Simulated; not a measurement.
```yaml
crystal:
  lattice:
    - [-5.57523, 0.00000, 0.00000]
    - [-2.78762, -4.82829, 0.00000]
    - [-2.78762, -1.60943, 9.83806]
  atoms:
    - { symbol: Tb, position: [0.17983, 0.18155, 0.45869] }
    - { symbol: In, position: [0.67936, 0.67861, 0.96211] }
    - { symbol: In, position: [0.07035, 0.06791, 0.79126] }
    - { symbol: In, position: [0.57504, 0.57394, 0.27864] }
    - { symbol: In, position: [0.32298, 0.32144, 0.03393] }
    - { symbol: In, position: [0.81986, 0.81881, 0.54025] }
    - { symbol: In, position: [0.42952, 0.42597, 0.71620] }
    - { symbol: In, position: [0.92962, 0.92925, 0.21160] }
    - { symbol: O, position: [0.62461, 0.32863, 0.12361] }
    - { symbol: O, position: [0.12522, 0.82660, 0.62718] }
    - { symbol: O, position: [0.32844, 0.92408, 0.12345] }
    - { symbol: O, position: [0.82872, 0.41864, 0.62725] }
    - { symbol: O, position: [0.92447, 0.62386, 0.12330] }
    - { symbol: O, position: [0.42138, 0.12195, 0.62769] }
    - { symbol: O, position: [0.86114, 0.17258, 0.37443] }
    - { symbol: O, position: [0.37684, 0.66889, 0.87442] }
    - { symbol: O, position: [0.59352, 0.85970, 0.37484] }
    - { symbol: O, position: [0.07866, 0.37621, 0.87343] }
    - { symbol: O, position: [0.17538, 0.59040, 0.37421] }
    - { symbol: O, position: [0.67141, 0.07722, 0.87442] }
```

The SCF solution may not be the lowest one; Hubbard U of 6 eV on Tb f only; spin-polarised.

The calculation used an electronic-structure code, DFT PBE+U, scalar-relativistic, plane waves, PAW.

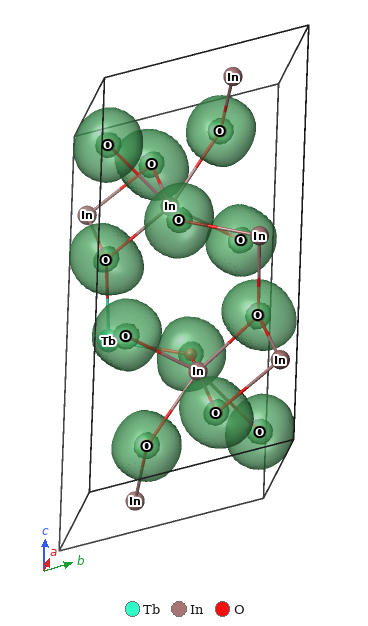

TbIn7O12 (cell charge +1, with a compensating background) (cell with a defect). Isosurface of the ELF at 0.65 (green), seen at an oblique angle. Core shells and regions of very low density are left out. Sticks mark near contacts.

Core electrons are frozen (PAW), and the valence fields are smoothed inside the atomic spheres.

**What do the ELF domains correspond to?**

The surface consists of twelve regions wrapped around O (the valence shell of each), counted in one cell of 20 atoms. Regions shared between cells count once. Along the contacts the grid gives the following. In–O (2.14 Å): the ELF peaks at about 0.80 in the valence shell of O, 0.6 Å from its nucleus, and is about 0.15 at the midpoint: no shared electron pair shows on this line. Tb–O (2.20 Å): the ELF peaks at about 0.85 in the valence shell of O, 0.6 Å from its nucleus, and drops to about 0.20 between the two atoms; no shared electron pair shows on this line.

**How are the moments arranged in this solution?**

A single local moment; site moments Tb: +6.0 μB in one cell of 20 atoms, with smaller moments on O (up to +0.11 μB).

Cost: the PBE+U relaxation behind this (20 atoms in its input) needed 5.8 min of wall time on 8 threads of Arm Neoverse V1, with a peak memory of 1.7 GiB. Launch command: `dft run input.yaml --threads 8 --pin off --max-ram 14336MiB --backend cpu --events-out ev --progress --plain --runs-dir out`. The host was shared with other jobs. The program was a development build.
